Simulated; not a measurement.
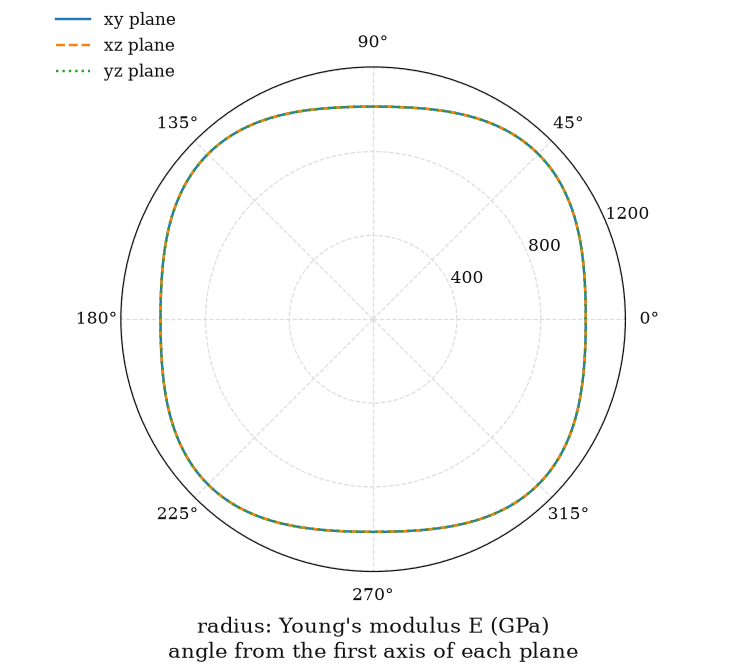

The picture above shows the Young's modulus as a function of direction in the xy, xz and yz planes.

Computed with an electronic-structure code: plane-wave DFT, no spin polarisation; elastic constants in Voigt order on the axes of the given cell. Level: LDA.

For which of these solids was it computed?
A. ZnSe, F-43m (No. 216), 22.8 Å³/atom
B. GaN, F-43m (No. 216), 11.4 Å³/atom
C. C, Fd-3m (No. 227), 5.7 Å³/atom

C, C: E along x, y, z: 1010, 1010, 1010 GPa. The others give: ZnSe, E along x, y, z: 53.5, 53.5, 53.5 GPa; GaN, E along x, y, z: 178, 178, 178 GPa.

For C, limits of the calculation: cell stressed by over 3 GPa; pulay correction over one gpa.

For GaN, limits of the calculation: cell stressed by over 3 GPa.

For ZnSe, limits of the calculation: cell stressed by over 3 GPa.

Cost: 3 timed runs behind this (LDA elastic-constant; inputs of 2 atoms) took 4.8 to 13 s of wall time each, on 2 threads of AMD EPYC 7B13 (Zen 3) or Intel Xeon Platinum 8581C (Emerald Rapids). The hosts were shared, so the times are rough. The program was a development build.
